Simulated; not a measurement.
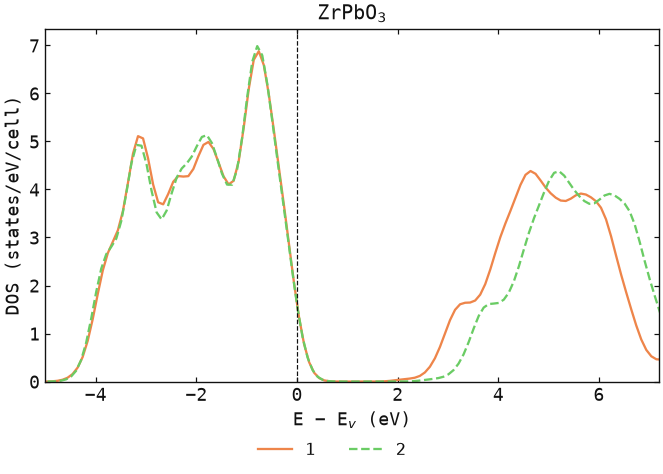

Total densities of states of cubic perovskite-type ZrPbO3, space group Pm-3m (No. 221), 5 atoms in the cell (cubic a = 4.209 Å), by two methods on the same cell. The DOS curves are built from the levels of the k mesh with Gaussians 0.55 eV wide, which also blur the band edges; ripples of that width can come from the mesh. Each is counted from its own valence-band top.

> Which curve is which? The methods: PBEsol, r2SCAN.

1 is PBEsol; 2 is r2SCAN. PBEsol gives a gap of 2.19 eV and r2SCAN gives a gap of 2.73 eV.

Settings. PBEsol: built-in PAW, no spin polarisation, no spin-orbit coupling, 6×6×6 k mesh, 420 eV cutoff, Fermi-Dirac smearing of 0.05 eV. r2SCAN: built-in PAW, no spin polarisation, no spin-orbit coupling, 6×6×6 k mesh, 500 eV cutoff, Fermi-Dirac smearing of 0.05 eV.

Gaps are the smallest over all k points computed. The cell is at −7 GPa in PBEsol and −6 GPa in r2SCAN. Spin-orbit coupling is left out, which matters for Pb. The PAW data sets were made with another functional. ZrPbO3 is cubic only at high temperature; at room temperature it is distorted.

Wall time of the runs with 5 atoms in the input: PBEsol band structure, 7.8 s; r2SCAN band structure, 11 s. They ran on 2 threads of Arm Neoverse V1. This isn't a like-for-like benchmark. The hosts were shared with other jobs. The program was a development build.
